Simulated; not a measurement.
Consider WSe₂.

```
W Se
1.0
    -1.65897   -2.87342    0.00000
     3.31794    0.00000    0.00000
     0.00000    0.00000   16.65814
W Se
1 2
Direct
  0.00000 0.00000 0.00000
  0.29642 0.68018 0.09979
  0.37025 0.65316 0.90021
```

Space group P1; a cell that goes back to a database of computed crystals (as listed there, or changed since), not necessarily the ambient phase; not relaxed (largest force 1.4 eV/Å).

Level of theory: DFT PBEsol, scalar-relativistic, plane waves, PAW.

### What can the converged valence pseudo-density and electron localisation function tell about the bonding?

W–Se (2.43 Å): ρ at the midpoint is about 0.67 e/Å³; the ELF is about 0.55 at the midpoint.
W–Se (2.65 Å): the density is about 0.45 e/Å³ at the midpoint; the ELF is about 0.50 at the midpoint.

### Does the calculation give a band gap?

It is gapped, with a Kohn–Sham gap of 1.5 eV on the k-point mesh (the band edges may lie off the mesh, which would make the gap smaller).

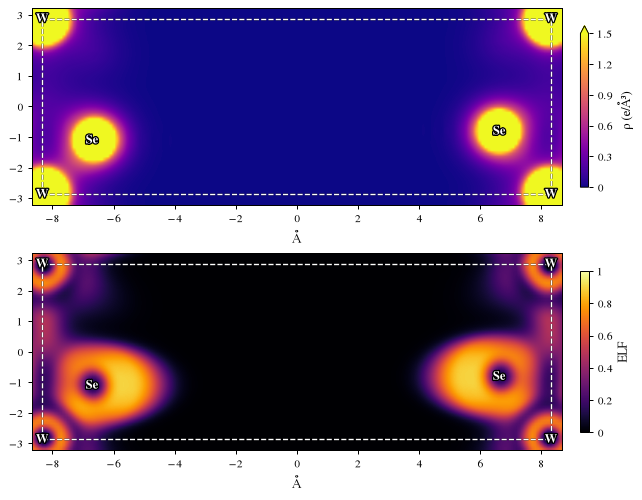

Computed valence pseudo-density and electron localisation function on the (110) plane of the conventional cell, in this order. 

In a PAW calculation such maps are meaningful between the atoms, not at the nuclei.

The PBEsol single point behind this (3 atoms in its input) took 43 s (wall time) on 2 threads of Intel Xeon Platinum 8175M (Skylake/Cascade Lake), with a peak memory of 0.81 GiB. The command was `dft run input.yaml --threads 2 --pin off --max-ram 5120MiB --backend cpu --events-out ev --progress --plain --runs-dir out`. The host was shared, and the program was a development build.
